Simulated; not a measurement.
System: TlBr, space group Pm-3m (No. 221).

Starting cell:
```xyz
2
Lattice="3.8651 0.0000 0.0000 0.0000 3.8651 0.0000 0.0000 0.0000 3.8651" Properties=species:S:1:pos:R:3 pbc="T T T"
Tl    0.0000    0.0000    0.0000
Br    1.9326    1.9326    1.9326
```

How it was computed, with an electronic-structure code: optical phonons of an insulator on the approach to the zone centre along x, y and z with the field of polar modes, imaginary frequencies are negative; plane waves with PAW datasets. Level: LDA, no spin polarisation.

- wave cutoff: 420 eV
- k mesh: 8×8×8
- occupations: fixed
- volume relative to the relaxed cell: 1.02

Describe the result: the polar optical modes, transverse and longitudinal, approaching the zone centre along x.

The transverse (TO, twofold) lines lie at 40.9 and the longitudinal (LO) ones at 109.8 cm⁻¹, the same along x, y and z by the cubic symmetry.

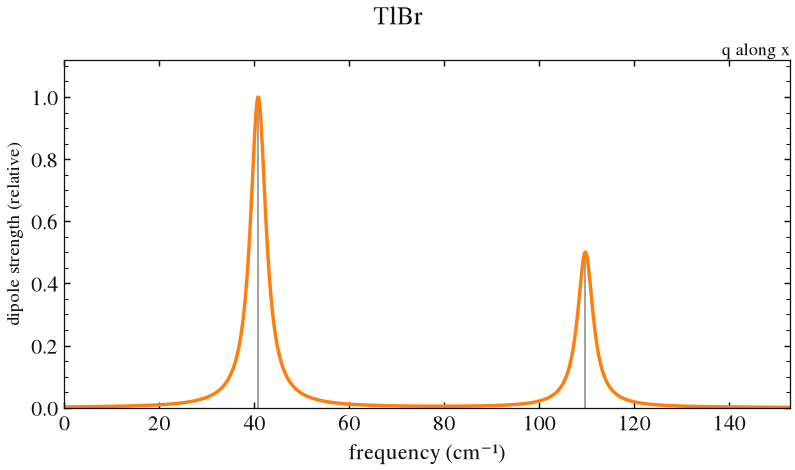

Lines are broadened by Lorentzians of 4 cm⁻¹ full width; the spectrum is scaled to its strongest line.

Limits of the calculation: response not fully shown to be converged on the k mesh.

Time and hardware: the LDA phonon run behind this took 64 s of wall time on one thread of Arm Neoverse N1. Command: `dft run input.yaml --threads 1 --pin off --max-ram 1228MiB --backend cpu --events-out ev --progress --plain --runs-dir out`. The host was shared with other jobs. The program was a development build.
